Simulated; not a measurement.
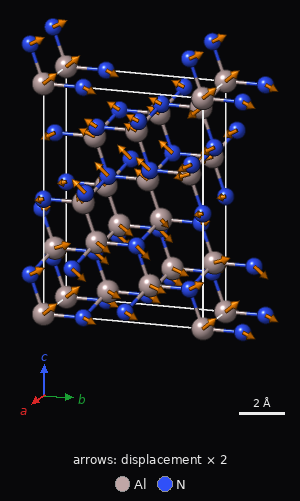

A relaxation of an interface cell of composition AlN. The starting structure is drawn; orange arrows show the displacements (the part carried along by the change of the cell is left out), 2 times their true length.

Style: ball-and-stick. Shown: the cell of the calculation, slightly off an axis.

Case: antiphase boundary on (2 1 1), species swapped.

Theory: DFT PBE, scalar-relativistic, plane waves, PAW.

Input
```yaml
crystal:
  lattice:
    - [3.1135143366, 0.0, 0.0]
    - [0.0, 7.6265214316, 0.0]
    - [0.0, 0.0, 10.7855300423]
  atoms:
    - { symbol: Al, position: [0.0, 0.0, 0.0] }
    - { symbol: Al, position: [0.0, 0.3333333333, 0.3333333333] }
    - { symbol: "N", position: [0.0, 0.9166666667, 0.1666666667] }
    - { symbol: Al, position: [0.0, 0.6666666667, 0.1666666667] }
    - { symbol: Al, position: [0.0, 0.25, 0.5] }
    - { symbol: "N", position: [0.0, 0.5833333333, 0.3333333333] }
    - { symbol: Al, position: [0.5, 0.0, 0.25] }
    - { symbol: "N", position: [0.5, 0.5833333333, 0.0833333333] }
    - { symbol: "N", position: [0.5, 0.9166666667, 0.4166666667] }
    - { symbol: Al, position: [0.5, 0.3333333333, 0.0833333333] }
    - { symbol: Al, position: [0.5, 0.6666666667, 0.4166666667] }
    - { symbol: "N", position: [0.5, 0.25, 0.25] }
    - { symbol: "N", position: [0.0, 1.0, 0.5] }
    - { symbol: "N", position: [0.0, 0.3333333333, 0.8333333333] }
    - { symbol: Al, position: [0.0, 0.9166666667, 0.6666666667] }
    - { symbol: "N", position: [0.0, 0.6666666667, 0.6666666667] }
    - { symbol: "N", position: [0.0, 0.25, 0.0] }
    - { symbol: Al, position: [0.0, 0.5833333333, 0.8333333333] }
    - { symbol: "N", position: [0.5, 0.0, 0.75] }
    - { symbol: Al, position: [0.5, 0.5833333333, 0.5833333333] }
    - { symbol: Al, position: [0.5, 0.9166666667, 0.9166666667] }
    - { symbol: "N", position: [0.5, 0.3333333333, 0.5833333333] }
    - { symbol: "N", position: [0.5, 0.6666666667, 0.9166666667] }
    - { symbol: Al, position: [0.5, 0.25, 0.75] }
basis:
  ecutwfc: 420
kpoints:
  mp_grid: { grid: [8, 4, 2] }
hamiltonian:
  xc: pbe
scf:
  occupations: { method: gaussian, width: 0.05 }
output:
  forces: true
  stress: true
  eigenvalues: true
  populations: true
  write_density: true
  write_potential: true
  elf: true
  volumetric_format: npy
relax:
  adjacent_minimum: "off"
  f_tol: 0.02
  max_steps: 45
  cell: { fix: [a, b, alpha, beta, gamma], stress_tol: 0.1 }
```

Launched with:
```bash
dft run input.yaml --threads 4 --pin off --max-ram 9216MiB --backend cpu --events-out ev --progress --plain --runs-dir out
```

> What did the optimiser do to the structure, and how much energy did it gain?

The largest moves relative to the cell, 0.45 Å, are those of N6 and N22. N6 goes along [0 3 −2]. By element the largest moves are N 0.45 Å, Al 0.44 Å. The volume changes by +3.7 %, with a unchanged at 3.114 Å, b unchanged at 7.627 Å, c 10.786 → 11.190 Å (+3.7 %). Some distances before and after: Al11–Al20 1.907 → 2.575 Å, Al1–Al21 1.907 → 2.534 Å, N14–N17 1.907 → 1.557 Å, Al10–N12 1.907 → 1.837 Å. New bonds form: N14–N17 (1.91 → 1.56 Å), N8–N23 (1.91 → 1.56 Å). Among the angles between lasting bonds that change: Al21–Al1–Al21 109.5° → 75.8°, N9–Al7–N12 109.5° → 127.1°, Al7–N12–Al10 109.5° → 122.2°. After 7 accepted moves (11 points after the start) the energy has fallen by 14.008 eV per cell of the calculation. Largest force component: 11 eV/Å at the start, 0.0098 eV/Å at the end. The pressure goes from 22.70 to 2.33 GPa. The line search rejected the trial steps at points 4, 6 of the run, counted from 0. The SCF was repeated twice at an unchanged geometry on a basis and grid sized afresh for the cell, which shifted the energy by 37.3 meV per cell of the calculation at most. The run took 5.1 min on 4 threads of Arm Neoverse N1, on a shared host, peak memory 1.1 GiB.
